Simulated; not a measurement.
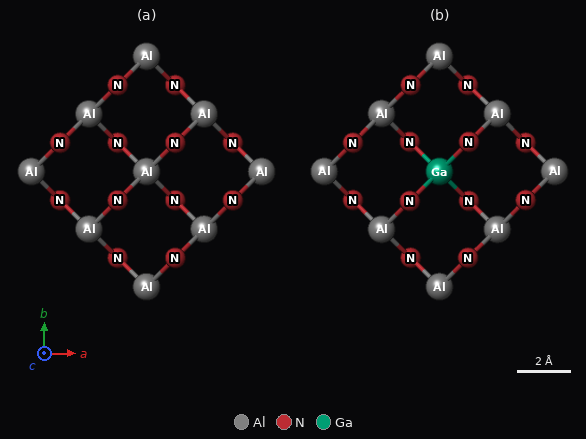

Left: perfect AlN. Right: the same region with one point defect, after relaxing the atoms in a supercell of 32 sites. Style: ball-and-stick. Shown: the atoms within 4.6 Å of one point, in a slice 3.4 Å thick across the line of sight, along the c axis.

Computed with an electronic-structure code, DFT PBE, scalar-relativistic, plane waves, PAW. Set-up: plane-wave cutoff 420 eV; k-point mesh 2 × 2 × 2; occupations gaussian; smearing width 0.01 eV; mesh shifted by (0.5, 0.5, 0.5); collinear spin. The cell is small and the k-mesh coarse, so the numbers are rough. A uniform background neutralises the charged cell. The axes drawn are those of the host's conventional cell.

What kind of defect was made?

An aluminium atom is replaced by gallium.

The charge state of the cell is +1.

What does the relaxation do around it?

In the host the Al atom has 4 N at 1.91 Å; the Ga atom ends with 4 N at 1.96 Å. Of the host's atoms, a nitrogen atom moves furthest from its site, by 0.05 Å.

Wall-clock times with 32 atoms in the input, where recorded: PBE single point, 1.1 s; PBE relaxation, 23 s. They ran on 4 threads of AMD EPYC 9R45 (Zen 5). This isn't a like-for-like benchmark. The machines were shared with other jobs. The program was a development build.
